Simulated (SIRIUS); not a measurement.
System: HfB₂ (space group P6/mmm).

How it was computed, with SIRIUS 7.12.0: all-electron LAPW DFT, no spin polarisation; energies at scaled volumes of the given cell, shape and fractions fixed, counted from the fit's minimum, third-order Birch-Murnaghan fit. All runs: no spin polarisation.

- k mesh: 10×10×8
- occupations: Fermi–Dirac
- smearing width: 0.05 eV
- potentials: all electron FP LAPW

Predict the energy against volume, with one curve for each functional. The cases: PBEsol; WC.

The fitted equilibrium volumes, smallest first, are PBEsol 9.740, WC 9.768 Å³/atom. The fitted bulk moduli, smallest first, are WC 260.4, PBEsol 261.4 GPa.

PBEsol:
```json
{"volume (Å³/atom)": "9.31", "energy (meV/atom)": "16.61"}
{"volume (Å³/atom)": "9.51", "energy (meV/atom)": "4.63"}
{"volume (Å³/atom)": "9.71", "energy (meV/atom)": "0.11"}
{"volume (Å³/atom)": "9.90", "energy (meV/atom)": "2.22"}
{"volume (Å³/atom)": "10.10", "energy (meV/atom)": "10.42"}
{"volume (Å³/atom)": "10.30", "energy (meV/atom)": "24.06"}
{"volume (Å³/atom)": "10.50", "energy (meV/atom)": "42.83"}
```

WC:
```json
{"volume (Å³/atom)": "9.31", "energy (meV/atom)": "18.80"}
{"volume (Å³/atom)": "9.51", "energy (meV/atom)": "5.81"}
{"volume (Å³/atom)": "9.71", "energy (meV/atom)": "0.33"}
{"volume (Å³/atom)": "9.90", "energy (meV/atom)": "1.53"}
{"volume (Å³/atom)": "10.10", "energy (meV/atom)": "8.86"}
{"volume (Å³/atom)": "10.30", "energy (meV/atom)": "21.67"}
{"volume (Å³/atom)": "10.50", "energy (meV/atom)": "39.64"}
```

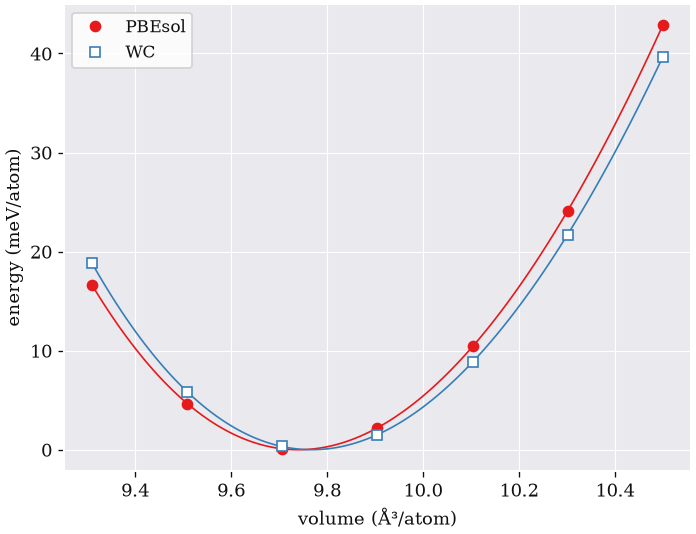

Keep in mind: the atomic fractions, and in a volume scan the shape, are frozen while scaling, which makes layered, chain and framework solids too stiff.

Wall-clock times with 3 atoms in the input: WC equation of state, 16 min; PBEsol equation of state, 16 min. They ran on one thread of Arm Neoverse V1. Each time covers all that its run computed. The hosts were shared, so the times are rough.
